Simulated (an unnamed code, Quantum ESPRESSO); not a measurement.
Misses of the computed equilibrium volume against measured values for 8 crystals, in order of the measured value (10.36 to 33.73 Å³/atom). Calculated with the unnamed code, Quantum ESPRESSO for static lattices; spin-orbit coupling is off unless named.

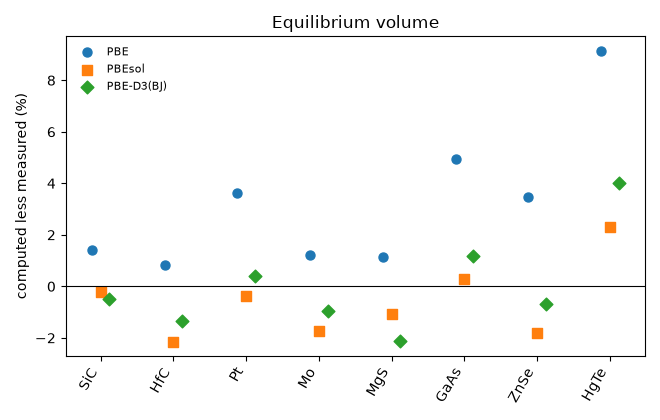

Question: Which level lies closest to the measurements, and where is the worst miss?

Answer: PBEsol lies closest. Mean absolute errors: PBEsol 1.2, PBE-D3(BJ) 1.4, PBE 3.2 %; mean signed errors: PBE +3.2, PBEsol -0.6, PBE-D3(BJ) +0.0. The worst miss is PBE on HgTe (+9.1). Measured values are compiled from printed reference works.

Hardware: 24 runs behind this, on one thread of various AMD EPYC, Arm Neoverse and Intel Xeon processors. Shared hosts; development build of the unnamed code. The version of Quantum ESPRESSO was 7.5.
